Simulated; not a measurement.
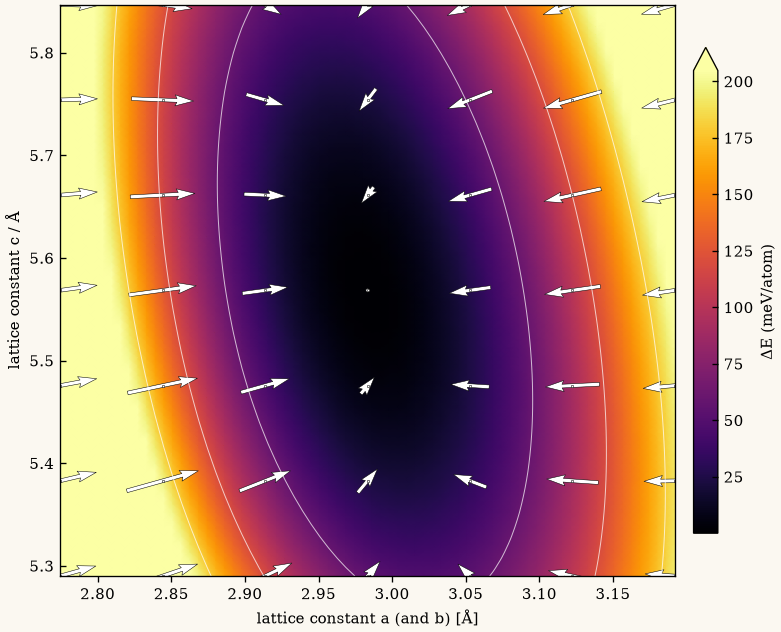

Energy landscape of NbN (P6_3/mmc, No. 194; 4 atoms in the cell). The energy is mapped over the lattice constants a and c of the conventional cell. First axis: lattice constant a (and b). Second axis: lattice constant c. Nothing is relaxed (symmetry fixes all fractional coordinates). The grid has 7 × 7 points. Points are written as (first, second). Energies are in meV/atom, from the lowest grid point. Method: DFT PBE, scalar-relativistic, plane waves, PAW. Settings: cutoff 520 eV, k-mesh 15×15×8 in the order of the run's cell vectors, gaussian smearing 0.15 eV, no spin polarisation.

Drawn: a smooth colour map with a few white contour lines, dots at the grid points, arrows along the force (downhill), their lengths compressed, one colour for all values above the top of the scale. Between grid points the surface is interpolated. 

### Where are the wells?

The lowest grid point is at (2.983 Å, 5.569 Å). No other kind of well shows on this grid. The highest grid point, (2.775 Å, 5.290 Å), lies 480 meV/atom above the lowest. Round the minimum the valley is somewhat tilted: raising lattice constant a (and b) shifts the best value of lattice constant c downwards (coupling k₁₂/√(k₁₁k₂₂) about 0.3).

Each point was launched as `dft run input.yaml --threads 2 --pin off --max-ram 4096MiB --backend cpu --events-out ev --progress --plain --runs-dir out`. Time for the 49 points that were run: 7.9 min on 2 threads of Arm Neoverse N1 (shared host).

PAW datasets: the set soft_1.
